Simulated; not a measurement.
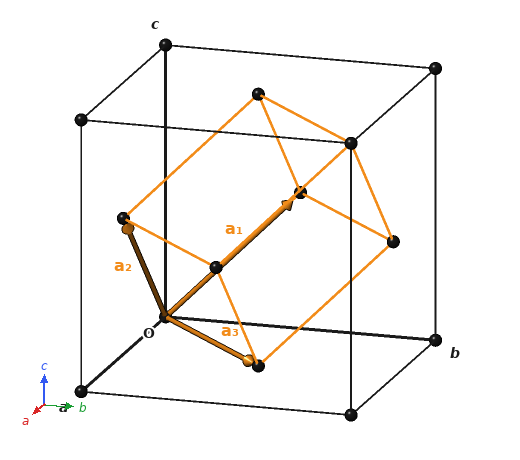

Crystal: Zn2SnO4, the geometry relaxed with the program, DFT PBEsol, scalar-relativistic, plane waves, PAW. The conventional cell (thin) and a primitive cell (coloured, vectors a₁, a₂, a₃), with the lattice points alone. The drawing is computed from the coordinates (standard cell, symmetry found to 0.002 Å).

a = 8.637 Å, b = 8.637 Å, c = 8.637 Å, α = 90.00°, β = 90.00°, γ = 90.00°.

What is the centring, and how are the primitive vectors built?

Answer. F, face-centred cubic, with lattice points at (0, 0, 0), (1/2, 1/2, 0), (1/2, 0, 1/2), (0, 1/2, 1/2). a₁ = 1/2 b + 1/2 c; a₂ = 1/2 a + 1/2 c; a₃ = 1/2 a + 1/2 b.

Give the primitive cell's size and content.

Answer. Edges 6.107, 6.107, 6.107 Å; angles 60.00°, 60.00°, 60.00°; volume 161.07 Å³, 1/4 of the conventional cell; 14 of its 56 atoms.

Run time: the PBEsol cell relaxation behind this (14 atoms in its input) needed 56 s of wall time on 4 threads of Arm Neoverse V1, with a peak memory of 0.83 GiB. The host was shared with other jobs. The program was a development build.
